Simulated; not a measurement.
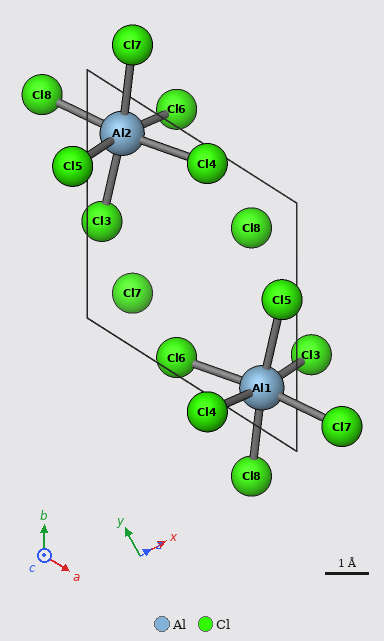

Energy scan for solid AlCl$_{3}$ (C2/m), in which the cell is strained along y alone, with the atoms kept at their fractional coordinates. x, y and z are the Cartesian axes of the input. The picture shows the reference cell. The picture is a ball-and-stick view of the cell of the calculation, seen along the c axis.

Computed with DFT PBE+D3(BJ), scalar-relativistic, plane waves, PAW. Set-up: plane-wave cutoff 420 eV; k-point mesh 6 × 6 × 4; occupations gaussian; smearing width 0.05 eV; no spin polarisation. Energies (free energies at the smearing named) are counted from the relaxed crystal.

```
CELL_PARAMETERS angstrom
2.97067 -5.14243 0.00049
2.97067 5.14243 0.00049
-1.93327 0.00000 5.88348
ATOMIC_POSITIONS crystal
Al 0.83343 0.16657 0.00000
Al 0.16657 0.83343 0.00000
Cl 0.06991 0.42661 0.77422
Cl 0.57339 0.93009 0.22578
Cl 0.93009 0.57339 0.22578
Cl 0.42661 0.06991 0.77422
Cl 0.21588 0.21588 0.22760
Cl 0.78412 0.78412 0.77240
```

> What energies does the calculation give (the strain: −0.0200, −0.0150, −0.0100, −0.0050, 0.0000, 0.0050, 0.0100, 0.0150, 0.0175, 0.0200)?

```
 strain  E − E(ref) (meV/atom)
−0.0200                   3.30
−0.0150                   1.83
−0.0100                   0.80
−0.0050                   0.20
 0.0000                   0.00
 0.0050                   0.19
 0.0100                   0.77
 0.0150                   1.71
 0.0175                   2.31
 0.0200                   3.00
```

Of the computed points the lowest is at the strain 0.00, 0.00 meV/atom. The end points stand at 3.30 meV/atom (−0.02) and 3.00 meV/atom (0.02). The curvature at zero strain, (1/V) d²E/dε², is about 110 GPa; it is C₂₂ with clamped ions. The distortion keeps the space group C2/m. At the strain −0.02 the cell of the drawing goes a 5.939 → 5.850 Å, b 5.939 → 5.850 Å, α 99.0° → 99.1°, β 99.0° → 99.1°, γ 120.0° → 119.0°.

As a plot:

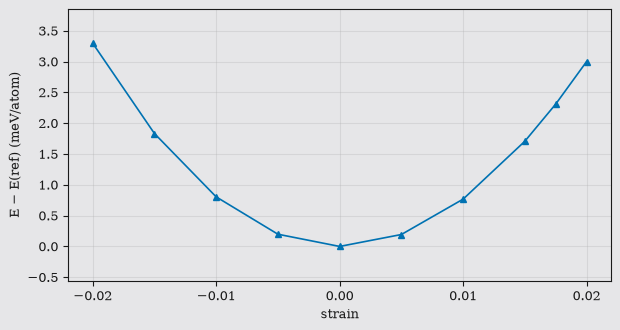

Run times: 10 of the runs behind this (PBE+D3(BJ) single point; inputs of 8 atoms) needed 5.9 to 8 s of wall time each (median 6.2 s), on 2 threads of Arm Neoverse V2. Launch command: `dft run input.yaml --threads 2 --pin off --max-ram 5120MiB --backend cpu --events-out ev --progress --plain --runs-dir out`. The hosts were shared, and the program was a development build.
